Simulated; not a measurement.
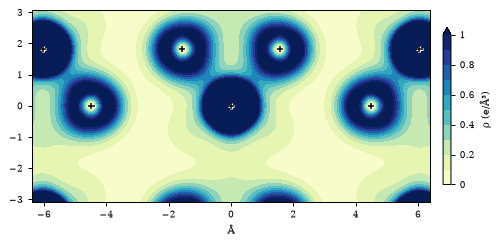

The valence charge density (pseudo) on a plane through atoms (crosses mark nuclei in the plane).

Level of theory: DFT PBE+D3(BJ), scalar-relativistic, plane waves, PAW.

Candidates:
A. LiC$_{12}$ (slab), a = 4.29 Å, b = 4.29 Å, c = 33.39 Å, α = 90.00°, β = 90.00°, γ = 120.00°. Computed without spin polarisation.
B. MnO$_{2}$, a = 2.87 Å, b = 2.87 Å, c = 4.61 Å, α = 90.00°, β = 90.00°, γ = 120.00°. Space group P-3m1; a structure from a database of computed crystals, not necessarily the ambient phase; spin-polarised.
C. MoS$_{2}$, a = 3.15 Å, b = 3.15 Å, c = 12.09 Å, α = 90.00°, β = 90.00°, γ = 120.00°. Space group P6₃/mmc; computed without spin polarisation.

Question: Which system is this?

Answer: Candidate C: MoS$_{2}$ on the (110) plane of the conventional cell, which holds Mo and S. Mo–S (2.40 Å): the density is about 0.61 e/Å³ at the midpoint.

Time and hardware: 3 timed runs behind this (inputs of 3 to 13 atoms) took 23 to 54 s of wall time each, on 1 to 2 threads of AMD EPYC 7R43 (Zen 3) or Intel Xeon 6975P-C (Granite Rapids). The hosts were shared, and the program was a development build.
